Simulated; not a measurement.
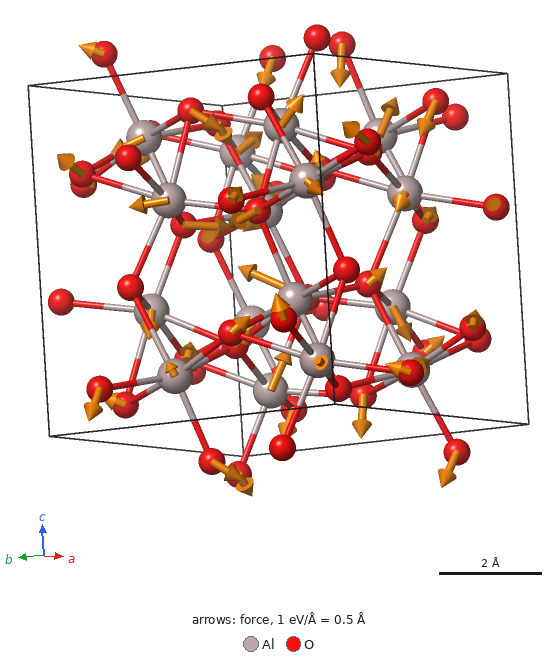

Starting geometry of a crystal of Al2O3 (set up in P1) with the computed forces as orange arrows. Style: ball-and-stick. Shown: the cell of the calculation, from a free direction.

All numbers below come from an electronic-structure code, DFT PBE, scalar-relativistic, plane waves, PAW. Set-up: plane-wave cutoff 420 eV; k-point mesh 2 × 2 × 2; occupations gaussian; smearing width 0.02 eV; mesh shifted by (0.5, 0.5, 0.5); no spin polarisation; atoms relaxed in a fixed cell; force threshold 0.03 eV/Å; at most 25 steps.

> Is this structure relaxed? If not, where do the atoms go?

It isn't relaxed: the largest force vector, on an O atom, is 3.18 eV/Å. The final displacements follow the starting forces only in part (cosine between the two patterns 0.83). After 2 accepted moves (3 points after the start) the energy has fallen by 37.6 meV per atom. The largest force component goes from 1.9 to 0.014 eV/Å. 1 step only repeated the SCF at the same geometry. The atom that moves furthest is an O atom (0.12 Å roughly along [−1 3 1]). Largest moves by element: O 0.12 Å, Al 0.10 Å. The cell stays as it was. Some distances before and after: Al–O 1.998 → 1.875 Å, Al–O 1.761 → 1.874 Å, Al–O 2.093 → 1.993 Å, Al–O 1.894 → 1.990 Å. Among the angles between lasting bonds that change: O–Al–O 77.8° → 86.3°, O–Al–O 172.1° → 164.3°, O–Al–O 84.4° → 90.8°. The space group (tolerance 0.01 Å) goes from P1 (No. 1) to R-3c (No. 167). The run took 19 s on 8 threads of Arm Neoverse V1 (shared host), peak memory 1.1 GiB.
